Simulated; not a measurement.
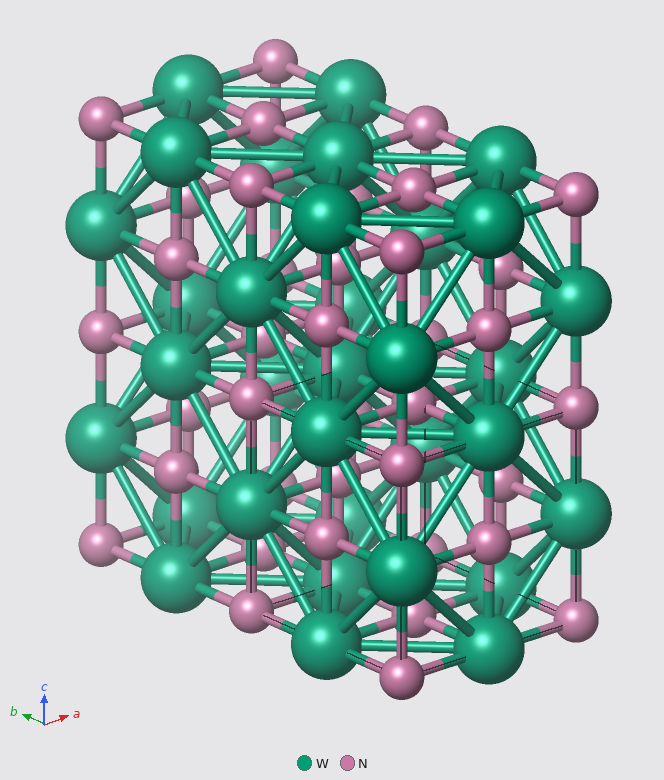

A ball-and-stick rendering, viewed from a general direction. The picture spans 1×2×2 cells, one conventional unit cell being drawn with solid lines.

W3N4, space group Pm-3m (No. 221), a = 4.14 Å, b = 4.14 Å, c = 4.14 Å, α = 90.00°, β = 90.00°, γ = 90.00°.

Electronic-structure method: DFT PBEsol, scalar-relativistic, plane waves, PAW. Parameters: a basis cut at 420 eV, 8×8×8 k-mesh, Gaussian smearing of 0.1 eV, no spin polarisation.

### Metal or not?

No gap: in this calculation bands cross the Fermi level.

### Under what pressure is the structure?

The computed pressure is 12.2 GPa (compressed: it would expand).

The model was built from a structure based on an entry of the Crystallography Open Database. The cell was then strained or its atoms displaced on purpose. An electronic-structure calculation with the program was run on it.

At this level of theory the run's own cell isn't at rest (compressed, at 12 GPa), so its distances can differ from those at equilibrium, the more so the softer the solid.

The PBEsol single point behind this (7 atoms in its input) needed 1.3 s on 2 threads of AMD EPYC 9R45 (Zen 5), with a peak memory of 0.44 GiB. Launch command: `dft run input.yaml --threads 2 --pin off --max-ram 5120MiB --backend cpu --events-out ev --progress --plain --runs-dir out`. The host was shared, and the program was a development build.
